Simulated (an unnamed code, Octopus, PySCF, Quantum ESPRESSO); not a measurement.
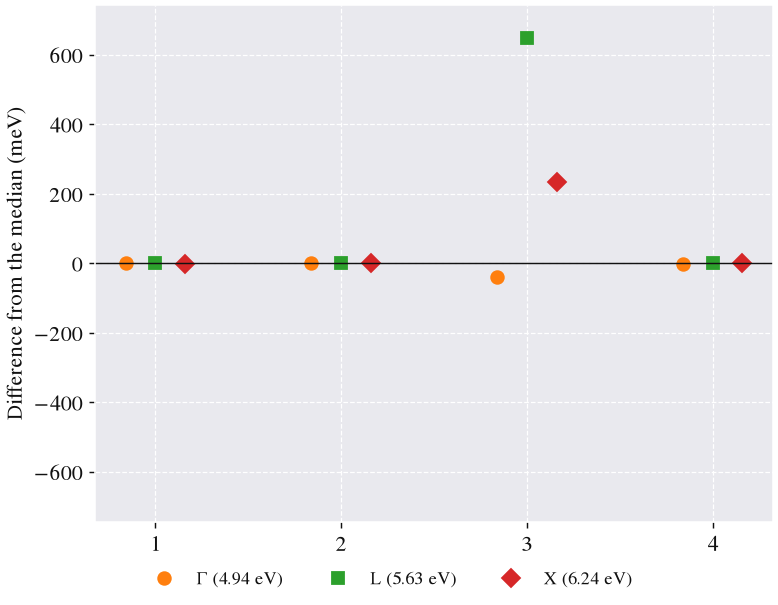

Lowest conduction level at each named k point, counted from the valence-band top at Γ, for rocksalt LiBr, space group Fm-3m, 2 atoms in the primitive cell; cubic a = 5.501 Å. Four programs ran PBE (no spin polarisation, no spin-orbit coupling) on the same cell and 8×8×8 k mesh. The plot shows each result less the median of the plane-wave and real-space runs, which the legend gives.

> The programs are the unnamed code, Octopus, PySCF and Quantum ESPRESSO. Which number lies farthest out, and which program is it likely to be?

Number 3, off by +647 meV at L; it is PySCF (local basis). The numbers: 1 the unnamed code; 2 Quantum ESPRESSO; 3 PySCF; 4 Octopus.

The plane-wave and real-space programs (unnamed code, Quantum ESPRESSO and Octopus) agree within 3 meV at these points. PySCF departs by up to +647 meV (at L).

```
         program             kind  valence electrons  Γ (eV)  L (eV)  X (eV)
         unnamed      plane waves                 10   4.938   5.627   6.241
Quantum ESPRESSO      plane waves                 10   4.937   5.627   6.243
           PySCF      local basis                 10   4.899   6.274   6.478
         Octopus  real-space grid                 10   4.936   5.628   6.243
```

Settings. Unnamed-code PAW, 420 eV cutoff, Fermi-Dirac smearing of 0.05 eV (unnamed code). SSSP 1.3 efficiency PBE, 748 eV cutoff, Fermi-Dirac smearing of 0.05 eV (Quantum ESPRESSO 7.5). DZVP-MOLOPT-SR/GTH-PBE (potentials made for PBE), 8×8×8 k mesh in the self-consistent step, Fermi-Dirac smearing of 0.05 eV (PySCF). pseudodojo_pbe (PseudoDojo 0.5, PBE), Fermi-Dirac smearing of 0.05 eV (Octopus).

Spin-orbit coupling is left out, which matters for Br. LDA, GGA and most meta-GGA functionals understate gaps. PySCF: the basis of atomic orbitals isn't converged, which shifts gaps and empty levels.

Wall time with 2 atoms in the input: PBE single point in the unnamed code, 2.1 s on one thread. The hosts were shared with other jobs. The unnamed code was a development build.
